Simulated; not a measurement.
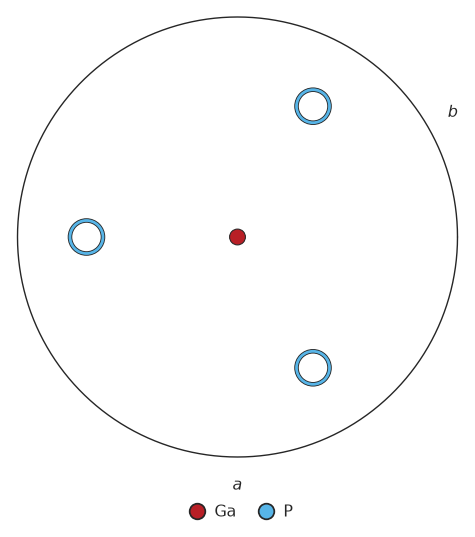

For GaP, the end point of a relaxation at fixed volume with the program, DFT r2SCAN, scalar-relativistic, plane waves, PAW: directions from one gallium atom at (2/3, 1/3, 0.769) to its bonded neighbours, in stereographic projection down c (filled: above the plane of the page or in it, open: below). Geometry calculated from the standardised cell; symmetry tolerance 0.002 Å.

Neighbours are counted up to 2.59 Å for Ga, 2.79 Å for P.

```
CELL_PARAMETERS angstrom
3.88147 0.00000 0.00000
-1.94073 3.36145 0.00000
0.00000 0.00000 19.28841
ATOMIC_POSITIONS crystal
Ga 0.66667 0.33333 0.76895
Ga 0.66667 0.33333 0.89771
P 0.33333 0.66667 0.72421
P 0.00000 0.00000 0.94246
Ga 0.33333 0.66667 0.10229
Ga 0.33333 0.66667 0.23105
P 0.00000 0.00000 0.05754
P 0.66667 0.33333 0.27579
Ga 0.00000 0.00000 0.43562
Ga 0.00000 0.00000 0.56438
P 0.66667 0.33333 0.39088
P 0.33333 0.66667 0.60912
```

> How many neighbours are there, and at what angles?

4: 3 P at 2.40 Å, 1 Ga at 2.48 Å. Angles between bonds: 108° (3×), 111° (3×).

> What is the site's symmetry in the crystal?

Point group 3m (C3v), order 6: one threefold axis, three mirror planes. In R-3m, No. 166, hexagonal axes this is Wyckoff position 6c.

Cost: the r2SCAN fixed-volume relaxation behind this (4 atoms in its input) took 90 s on one thread (processor not recorded). The program was a development build.
